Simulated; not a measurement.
**What a change does: single-point calculation on Zr₆Al₂Fe**

System: Zr₆Al₂Fe (9 atoms in the cell, total charge +0.5).
Method of run 1: DFT PBE, scalar-relativistic, plane waves, PAW, spin-polarised.

The structure derives from an entry of the Crystallography Open Database. Text and figures count atoms from 1; the logs count them from 0 in places.

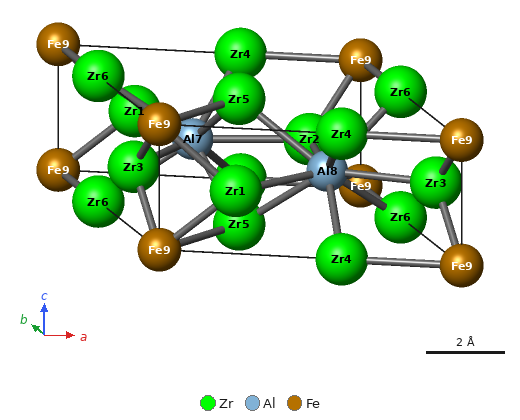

Figure 1. The structure as given in the input (ball-and-stick view of the cell of the calculation, seen slightly off an axis; atoms are numbered from 1 in the order of the input). An atom can appear more than once, as a periodic image.

## The input, run 1
```yaml
crystal:
  lattice:
    - [7.9207, 0.0, 0.0]
    - [-3.96035, 6.8595274158, 0.0]
    - [0.0, 0.0, 3.3603]
  atoms:
    - { symbol: Zr, position: [0.2531, 0.0, 0.5] }
    - { symbol: Zr, position: [0.7469, 0.7469, 0.5] }
    - { symbol: Zr, position: [0.0, 0.2531, 0.5] }
    - { symbol: Zr, position: [0.6035, 0.0, 0.0], spin: 0.01 }
    - { symbol: Zr, position: [0.3965, 0.3965, 0.0], spin: 0.01 }
    - { symbol: Zr, position: [0.0, 0.6035, 0.0], spin: 0.01 }
    - { symbol: Al, position: [0.3333333333, 0.6666666667, 0.5] }
    - { symbol: Al, position: [0.6666666667, 0.3333333333, 0.5] }
    - { symbol: Fe, position: [0.0, 0.0, 0.0], spin: 0.07 }
magnetization:
  spin_polarized: true
total_charge: 0.5
basis:
  ecutwfc: 420
  fft_grid_basis: typed
kpoints:
  mp_grid: { grid: [6, 6, 10] }
hamiltonian:
  xc: pbe
  pseudopotentials: { kind: paw }
scf:
  occupations: { method: gaussian, width: 0.05 }
output:
  forces: true
  stress: true
  eigenvalues: true
  bader: true
  write_density: true
  volumetric_format: npy
  populations: true
```

Launched with:
```bash
dft run input.yaml --threads 2 --pin off --max-ram 4096MiB --backend cpu --events-out ev --progress --plain --runs-dir out
```

Hardware: 2 threads of Arm Neoverse N1, 98 GiB of memory available, shared host.

## Output, shortened to warnings, some set-up lines, iterations and results (run 1)
```
WARN: the starting moments were not kept: the SCF closed with an absolute magnetisation of 1.4e-4 μB, where they sum to 0.1 μB in size (4 sites). That is at most 0.1 of that sum. Measured as dr2_m measures the in/out step, that magnetisation stands 2.7e-9 eV from none, at or under the dr2_threshold of 1.0e-7 eV: it is no larger than a step whose dr2_m would equal this threshold. The system may …
Basis set: ecut = 420 eV, 3617 PW (Γ), exchange–correlation on 108×108×48 points (8 copies of the dense FFT grid, shifted against one another)
Symmetry: 12 space group operations
k-points: 42 of 360 (time reversal used)
Initial density: superposition of atomic densities (chi_scale 0.1, normalization cell, long waves kept (reshape's long-wave potential 0.05 eV rms))
[...]
SCF iter   1: F=—  HF=-30668.402276 eV  |F-HF|=—  |Δ(HF+E_count)|=         —  Δρ=2.69e-2 (↑2.69e-2 ↓2.53e-2)  dr2=4.06e0  dr2_m=1.38e-3  M=0.029 μB ∫|m|=0.052 μB  β_m=0.30  …
SCF iter   2: F=—  HF=-30666.807866 eV  |F-HF|=—  |Δ(HF+E_count)|=    1.59e0  Δρ=1.09e-2 (↑1.08e-2 ↓1.09e-2)  dr2=1.25e0  dr2_m=2.30e-4  M=0.033 μB ∫|m|=0.062 μB  β_m=0.32  …
SCF iter   3: F=—  HF=-30667.122208 eV  |F-HF|=—  |Δ(HF+E_count)|=   3.14e-1  Δρ=8.70e-3 (↑8.50e-3 ↓8.70e-3)  dr2=9.62e-1  dr2_m=2.38e-4  M=0.028 μB ∫|m|=0.057 μB  β_m=0.57  …
SCF iter   4: F=—  HF=-30667.690090 eV  |F-HF|=—  |Δ(HF+E_count)|=   5.68e-1  Δρ=5.66e-3 (↑5.40e-3 ↓5.66e-3)  dr2=4.81e-1  dr2_m=3.68e-5  M=0.019 μB ∫|m|=0.046 μB  β_m=0.68  …
SCF iter   5: F=—  HF=-30667.649261 eV  |F-HF|=—  |Δ(HF+E_count)|=   4.08e-2  Δρ=4.81e-3 (↑4.81e-3 ↓4.70e-3)  dr2=1.44e-1  dr2_m=6.07e-6  M=0.011 μB ∫|m|=0.036 μB  β_m=0.84  …
[... 36 lines ...]
SCF iter  24: F=—  HF=-30667.706709 eV  |F-HF|=—  |Δ(HF+E_count)|=   2.59e-7  Δρ=1.05e-5 (↑1.05e-5 ↓8.37e-6)  dr2=7.01e-7  dr2_m=1.52e-8  M=-0.002 μB ∫|m|=0.002 μB  β_m=0.96  …
SCF iter  25: F=—  HF=-30667.706709 eV  |F-HF|=—  |Δ(HF+E_count)|=   5.25e-8  Δρ=7.59e-6 (↑7.59e-6 ↓6.19e-6)  dr2=4.20e-7  dr2_m=3.04e-9  M=-0.000 μB ∫|m|=0.002 μB  β_m=0.85  …
SCF iter  26: F=-30667.706709 eV  HF=-30667.706709 eV  |F-HF|=8.69e-8  |Δ(HF+E_count)|=   7.08e-9  Δρ=3.68e-6 (↑3.68e-6 ↓2.66e-6)  dr2=8.94e-8  dr2_m=1.19e-9  M=-0.000 μB …
SCF iter  27: F=-30667.706709 eV  HF=-30667.706709 eV  |F-HF|=3.42e-10  |Δ(HF+E_count)|=   8.47e-9  Δρ=4.00e-7 (↑2.31e-7 ↓4.00e-7)  dr2=5.44e-10  dr2_m=7.26e-11  M=-0.000 μB …
SCF 2 converged in 27 iterations: F = -30667.706709 eV  dr2 = 5.44e-10
WARN: the starting moments were not kept: the SCF closed with an absolute magnetisation of 1.4e-4 μB, where they sum to 0.1 μB in size (4 sites). That is at most 0.1 of that sum. Measured as dr2_m measures the in/out step, that magnetisation stands 2.7e-9 eV from none, at or under the dr2_threshold …
SCF converged after 17 iterations
Magnetization: -0.0001 μB (46.7500 up, 46.7500 down)
Absolute magnetization: 0.0001 μB (∫|ρ↑−ρ↓|, with the PAW one-centre terms)
Spin contamination: 0.0000 ħ² per cell (⟨S²⟩ above its minimum at these occupations)
Per-site moments (μB) at R_I (Å): [(-7.483176250703137e-6, 1.078972826102243), (-7.483176250776143e-6, 1.078972826102243), (-7.483176250852726e-6, 1.078972826102243), (-8.867981342858222e-6, 1.2183135456906087), (-8.867981342701831e-6, 1.218313545690609), (-8.867981342617606e-6, 1.218313545690609), …
Free energy (F): -30667.706709 eV
Harris-Foulkes:  -30667.706709 eV  (|F-HF|=3.24e-10)
Internal energy: -30667.692273 eV  (E = F + TS)
E sigma→0 (E₀):  -30667.699491 eV
Entropy (-TS):   -0.014437 eV (-1.604 meV/atom)
Fermi energy:    12.881992 eV
--- Per-component energies (eV) ---
[...]
```

For run 2 the input was changed thus:
```diff
-    - { symbol: Zr, position: [0.6035, 0.0, 0.0], spin: 0.01 }
-    - { symbol: Zr, position: [0.3965, 0.3965, 0.0], spin: 0.01 }
-    - { symbol: Zr, position: [0.0, 0.6035, 0.0], spin: 0.01 }
+    - { symbol: Zr, position: [0.6035, 0.0, 0.0] }
+    - { symbol: Zr, position: [0.3965, 0.3965, 0.0] }
+    - { symbol: Zr, position: [0.0, 0.6035, 0.0] }
-    - { symbol: Fe, position: [0.0, 0.0, 0.0], spin: 0.07 }
+    - { symbol: Fe, position: [0.0, 0.0, 0.0], spin: 4.0 }
-total_charge: 0.5
+  elf: true
```

What does this change do to the results?

The total energies belong to different systems, so their difference says nothing on which is more stable or more accurate. The net moment of the cell goes from 0.00 to 0.10 μB. The pressure goes from 1.83 to −0.82 GPa. A charged cell is computed with a uniform neutralising background, so its energy and pressure depend on the cell and aren't those of a real crystal.

## Output, shortened to warnings, some set-up lines, iterations and results (run 2)
```
Basis set: ecut = 420 eV, 3617 PW (Γ), exchange–correlation on 108×108×48 points (8 copies of the dense FFT grid, shifted against one another)
Symmetry: 12 space group operations
k-points: 42 of 360 (time reversal used)
Initial density: superposition of atomic densities (chi_scale 0.1, normalization cell, long waves kept (reshape's long-wave potential 0.05 eV rms))
[...]
SCF iter   1: F=—  HF=-30663.932483 eV  |F-HF|=—  |Δ(HF+E_count)|=         —  Δρ=9.60e-2 (↑9.60e-2 ↓2.25e-2)  dr2=1.35e1  dr2_m=5.19e0  M=1.123 μB ∫|m|=2.734 μB  β_m=0.30  …
SCF iter   2: F=—  HF=-30660.787267 eV  |F-HF|=—  |Δ(HF+E_count)|=    3.15e0  Δρ=4.91e-2 (↑4.76e-2 ↓4.91e-2)  dr2=1.37e0  dr2_m=3.68e0  M=0.981 μB ∫|m|=2.174 μB  β_m=0.43  …
SCF iter   3: F=—  HF=-30660.856565 eV  |F-HF|=—  |Δ(HF+E_count)|=   6.93e-2  Δρ=3.47e-2 (↑3.39e-2 ↓3.47e-2)  dr2=5.23e-1  dr2_m=1.87e0  M=0.771 μB ∫|m|=1.873 μB  β_m=0.47  …
SCF iter   4: F=—  HF=-30661.169525 eV  |F-HF|=—  |Δ(HF+E_count)|=   3.13e-1  Δρ=2.40e-2 (↑8.73e-3 ↓2.40e-2)  dr2=7.29e-1  dr2_m=4.30e-1  M=0.462 μB ∫|m|=1.303 μB  β_m=0.75  …
SCF iter   5: F=—  HF=-30661.068889 eV  |F-HF|=—  |Δ(HF+E_count)|=   1.01e-1  Δρ=9.76e-3 (↑9.76e-3 ↓7.57e-3)  dr2=4.75e-1  dr2_m=3.17e-3  M=0.211 μB ∫|m|=0.754 μB  β_m=0.87  …
[... 43 lines ...]
SCF iter  27: F=-30661.260716 eV  HF=-30661.260716 eV  |F-HF|=1.92e-8  |Δ(HF+E_count)|=   7.77e-9  Δρ=2.22e-6 (↑2.22e-6 ↓1.41e-6)  dr2=2.19e-8  dr2_m=1.43e-9  M=-0.086 μB …
SCF iter  28: F=-30661.260716 eV  HF=-30661.260716 eV  |F-HF|=4.06e-9  |Δ(HF+E_count)|=   6.67e-8  Δρ=1.19e-6 (↑1.19e-6 ↓8.02e-7)  dr2=5.63e-9  dr2_m=7.48e-10  M=-0.092 μB …
SCF iter  29: F=-30661.260716 eV  HF=-30661.260716 eV  |F-HF|=9.03e-9  |Δ(HF+E_count)|=   4.16e-8  Δρ=1.17e-6 (↑1.07e-6 ↓1.17e-6)  dr2=1.01e-8  dr2_m=3.33e-10  M=-0.101 μB …
SCF iter  30: F=-30661.260716 eV  HF=-30661.260716 eV  |F-HF|=1.35e-10  |Δ(HF+E_count)|=  8.77e-10  Δρ=2.42e-7 (↑2.15e-7 ↓2.42e-7)  dr2=4.59e-11  dr2_m=8.24e-11  M=-0.099 μB …
SCF 2 converged in 30 iterations: F = -30661.260716 eV  dr2 = 4.59e-11
SCF converged after 21 iterations
Magnetization: 0.0999 μB (47.0499 up, 46.9501 down)
Absolute magnetization: 0.1212 μB (∫|ρ↑−ρ↓|, with the PAW one-centre terms)
Spin contamination: 0.0027 ħ² per cell (⟨S²⟩ above its minimum at these occupations)
Per-site moments (μB) at R_I (Å): [(-0.0015891639938355592, 1.078972826102243), (-0.0015891639938358057, 1.078972826102243), (-0.0015891639938358684, 1.078972826102243), (0.005424220436192448, 1.2183135456906087), (0.00542422043619222, 1.218313545690609), (0.005424220436192469, 1.218313545690609), …
Free energy (F): -30661.260716 eV
Harris-Foulkes:  -30661.260716 eV  (|F-HF|=2.22e-10)
Internal energy: -30661.241954 eV  (E = F + TS)
E sigma→0 (E₀):  -30661.251335 eV
Entropy (-TS):   -0.018762 eV (-2.085 meV/atom)
Fermi energy:    12.900323 eV
--- Per-component energies (eV) ---
  E_band       = -885.769820
  E_kinetic    = 2397.550772
  E_local      = -8258.133038  (includes V_loc(G=0)·N_el)
  E_nonlocal   = 717.003544
  E_hartree    = 3201.720422
  E_xc         = -1167.977597
  E_vxc        = -1356.092375  (∫ρ·V_xc dr)
  E_paw        = -20025.200652  (= ΣΔE_a)
  E_vpaw       = -789.539013  (= ΣTr[D̂ρ^β])
  E_aug_tail   = 0.001005  (compensation charges beyond the density's cutoff)
  E_ewald      = -7526.206410
  E_smearing   = -0.018762  (= −TS)
  E_closure    = -0.000000  (closes the sum)
  Σ components = -30661.260716   (vs F -30661.260716, Δ=0.00e0)
--- Forces (eV/Å), atoms counted from 1 ---
  atom   1  Zr    -0.34477036    -0.00000000    -0.00000000
  atom   2  Zr     0.17238518     0.29857989     0.00000000
  atom   3  Zr     0.17238518    -0.29857989    -0.00000000
  atom   4  Zr    -0.00190378     0.00000000    -0.00000000
  atom   5  Zr     0.00095189     0.00164872     0.00000000
  atom   6  Zr     0.00095189    -0.00164872    -0.00000000
  atom   7  Al     0.00000000     0.00000000     0.00000000
  atom   8  Al     0.00000000     0.00000000     0.00000000
  atom   9  Fe    -0.00000000    -0.00000000     0.00000000
  max |Σ_I F_I| component: 4.63e-17 eV/Å
--- Stress (GPa, compression-positive) ---
       -0.306788      -0.000000      -0.000000
       -0.000000      -0.306788      -0.000000
       -0.000000      -0.000000      -1.855070
  P = ⅓ Tr σ = -0.8229 GPa (-8.229 kbar)
--- Löwdin populations: 9 sites ---
  site symbol       q [e]    m [muB]
     0     Zr     11.7953    -0.0026
     1     Zr     11.7953    -0.0026
     2     Zr     11.7953    -0.0026
     3     Zr     11.7115     0.0103
     4     Zr     11.7115     0.0103
     5     Zr     11.7115     0.0103
     6     Al      3.5410     0.0001
[...]
```

## The two runs side by side

| quantity | run 1 | run 2 |
| --- | --- | --- |
| outcome | converged | converged |
| free energy per atom (eV) | −3407.5230 | −3406.8067 |
| energy per atom, smearing taken to zero (eV) | −3407.5222 | −3406.8057 |
| gap on the mesh (eV) | 0.00 | 0.00 |
| net moment of the cell (μB) | 0.00 | 0.10 |
| absolute moment of the cell (μB) | 0.00 | 0.12 |
| pressure (GPa) | 1.83 | −0.82 |
| largest force (eV/Å) | 0.333 | 0.345 |
| irreducible k-points | 42 | 42 |
| plane waves at Γ | 3617 | 3617 |
| wall time (shared host) | 6.8 min | 8.9 min |

For run 1: Warnings: starting moments were lost or changed. The cell is charged and computed with a neutralising background, so its energy and pressure depend on the cell and aren't those of a real crystal.
